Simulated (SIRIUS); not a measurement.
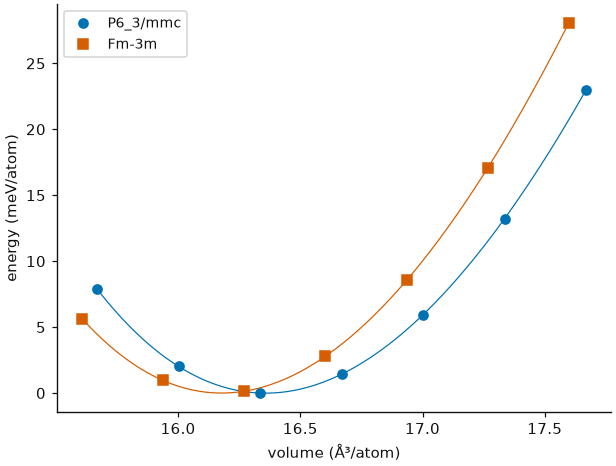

Figure. Energy against volume, with one curve for each structure, for Al. Each energy curve has its own zero, so the curves don't rank the structures.

Settings that differ: P6_3/mmc: k mesh 11×11×6; Fm-3m: k mesh 11×11×11.

The fitted equilibrium volumes, smallest first, are Fm-3m 16.178, P6_3/mmc 16.358 Å³/atom. The fitted bulk moduli, smallest first, are P6_3/mmc 80.6, Fm-3m 84.1 GPa.

Computed with SIRIUS 7.10.0: plane-wave DFT, no spin polarisation; energies at scaled volumes of the given cell, shape and fractions fixed, counted from the fit's minimum, third-order Birch-Murnaghan fit. Level: PBEsol.

occupations Fermi–Dirac; smearing width 0.05 eV; potentials dojo sr pbesol 0.4.1 standard; wave cutoff 557.3 eV; density cutoff 2229 eV.

Keep in mind: the atomic fractions, and in a volume scan the shape, are frozen while scaling, which makes layered, chain and framework solids too stiff.

Timing: of two timed runs behind this (PBEsol equation of state), the shorter needed 37 s of wall time and the longer 68 s, on one thread of Arm Neoverse V1 or Arm Neoverse V2. The hosts were shared, so the times are rough.
